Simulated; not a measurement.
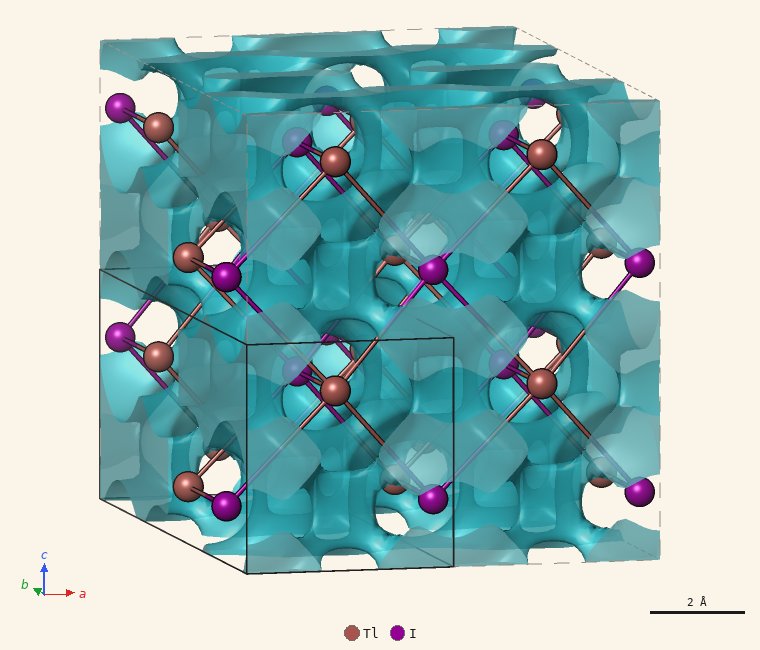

Crystal voids of TlI (Cmcm): the teal surface encloses the regions where the procrystal electron density, the sum of the densities of spherically averaged neutral Hartree-Fock atoms, is below 0.01 e/bohr³ (2×1×2 cells, view slightly off an axis). No self-consistent density enters. Pale faces close the region where the drawn box cuts it. From Rb on the atoms have core potentials, so only their outer electrons count. The usual level for crystal voids is 0.002 e/bohr³; this crystal has almost no region below it, so a higher level is used, which marks the interstitial space of lowest density.

Source of the atomic positions: the geometry relaxed with the program, DFT LDA, scalar-relativistic, plane waves, PAW.

Space group Cmcm (No. 63). a = 4.544 Å, b = 12.435 Å, c = 4.921 Å, α = 90.00°, β = 90.00°, γ = 90.00°
```csv
atom,site,symmetry,x,y,z
Tl,4c,m2m,0.5000,0.8988,0.2500
I,4c,m2m,0.5000,0.6389,0.2500
```

### What share of the cell is void by this measure?

The voids take about 30 % of the cell (83 Å³ of 278.0 Å³) and are bounded by about 220 Å² of surface per cell.

### Are the voids connected in the whole crystal?

Where they connect, they form a three-dimensional network.

### How low does the density fall, and where?

To about 0.0031 e/bohr³ near 0.00, 0.24, 0.75 (fractional), 2.7 Å from the nearest nucleus.

### At what density do the voids first join through the crystal?

At about 0.0068 e/bohr³, as a three-dimensional network.

Cost: the LDA cell relaxation behind this (4 atoms in its input) took 90 s on one thread of Intel Xeon Platinum 8488C (Sapphire Rapids). Command: `dft run input.yaml --threads 1 --pin off --max-ram 2560MiB --backend cpu --events-out ev --progress --plain --runs-dir out`. The host was shared, so the time is rough. The program was a development build.
